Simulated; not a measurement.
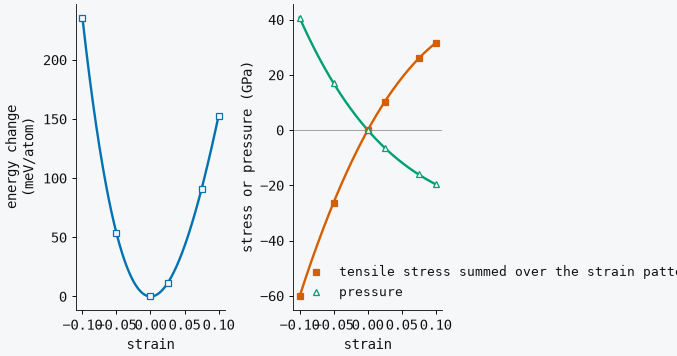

The figure shows the energy change, tensile stress summed over the strain pattern and pressure against strain for Rh, space group Fm-3m (No. 225).

The given structure:
```yaml
crystal:
  lattice:
    - [0.00000, 1.89995, 1.89995]
    - [1.89995, 0.00000, 1.89995]
    - [1.89995, 1.89995, 0.00000]
  atoms:
    - { symbol: Rh, position: [0.00000, 0.00000, 0.00000] }
```

Calculation: homogeneous strain of a crystal along one Voigt pattern with engineering shear, fractional coordinates fixed, by plane-wave density functional theory with PAW datasets, free energies less that of the undisturbed cell, pressure positive in compression; scalar-relativistic. Level: r2SCAN, no spin polarisation.

```tsv
setting	value
wave cutoff	500 eV
k mesh	28×28×28
occupations	Gaussian
smearing width	0.15 eV
k shift	(0, 0, 0) (mesh steps)
start	relaxed
strain pattern	(0, 1, 0, 0, 0, 0) (xx yy zz yz xz xy with engineering shear)
```

Does the undistorted structure sit at the bottom of the curve?

Answer. Yes: the energy rises on both sides of the starting structure, which is therefore a minimum along this path.

How does the tensile stress summed over the strain pattern vary with strain?

Answer. It rises from −60.2 GPa at strain −0.100 to 31.6 GPa at 0.100, and changes sign near 0.000.

The computed values:

```tsv
strain	energy change (meV/atom)	tensile stress summed over the strain pattern (GPa)	pressure (GPa)
-0.100	236	-60.2	40.8
-0.050	54	-26.2	17.0
0.000	0	-0.1	0.1
0.025	11	10.2	-6.4
0.075	91	26.0	-16.1
0.100	153	31.6	-19.6
```

Run times: 6 of the runs behind this (r2SCAN single point) needed 27 to 92 s of wall time each (median 56 s), on one thread of Intel Xeon at 2.5 GHz (Skylake/Cascade Lake). Launch command: `dft run input.yaml --threads 1 --pin off --max-ram 2560MiB --backend cpu --events-out ev --progress --plain --runs-dir out`. The hosts were shared, and the program was a development build.
